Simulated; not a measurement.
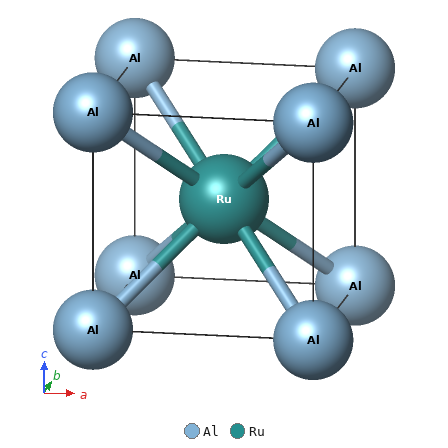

System: AlRu, space group Pm-3m (No. 221). The picture shows the conventional cell.

The given structure:
```xyz
2
Lattice="2.9916 0.0000 0.0000 0.0000 2.9916 0.0000 0.0000 0.0000 2.9916" Properties=species:S:1:pos:R:3 pbc="T T T"
Al    0.0000    0.0000    0.0000
Ru    1.4958    1.4958    1.4958
```

Method: periodic Kohn-Sham DFT of a crystal at fixed atoms, scaled to the stated factor times the given cell; pressure positive in compression, energy less spherical unpolarised free atoms. Level: PBE.

| setting | value |
| --- | --- |
| method | all-electron LAPW |
| relativity | scalar |
| k mesh | 12×12×12 |
| occupations | Fermi–Dirac |
| smearing width | 0.05 eV |
| basis error target | 1 (meV/atom) |
| nucleus | Gaussian |

V(given) is 13.39 Å³/atom.

Describe the result: the energy less free atoms and pressure against V/V(given). The V/V(given) takes the values 0.96, 0.98, 1.00, 1.02, 1.04.

A third-order Birch–Murnaghan fit gives V0 = 13.54 Å³/atom, B0 = 203 GPa and B′ = 4.3. The energy less free atoms is −7.1102 eV/atom at V/V(given) 0.96 and −7.1285 eV/atom at 1.04; the lowest computed point is at V/V(given) 1.02 (−7.1343 eV/atom), and no other minimum shows. The pressure falls from 12.0 GPa at V/V(given) 0.96 to −5.3 GPa at 1.04, and changes sign near 1.01.

```csv
V/V(given),energy less free atoms (eV/atom),pressure (GPa)
0.96,-7.1102,12.0
0.98,-7.1259,6.9
1.00,-7.1337,2.4
1.02,-7.1343,-1.6
1.04,-7.1285,-5.3
```

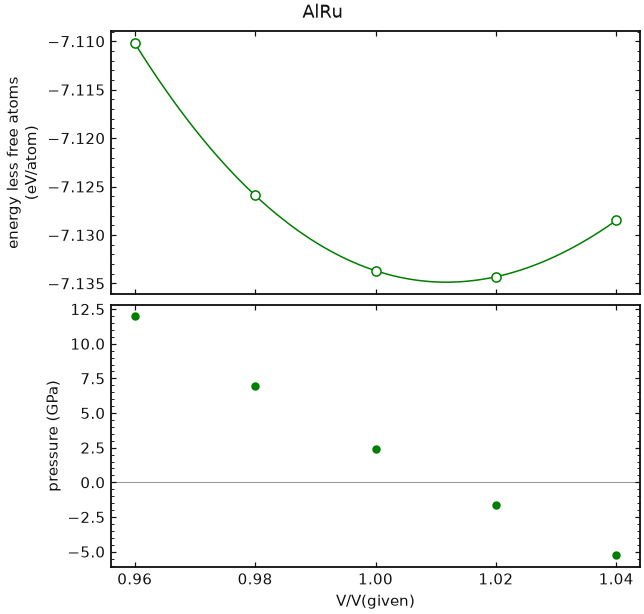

Run times: 5 timed runs behind this (inputs of 2 atoms) took 12 to 16 s of wall time each (median 12 s), on one thread (processor not recorded). The program was a development build.
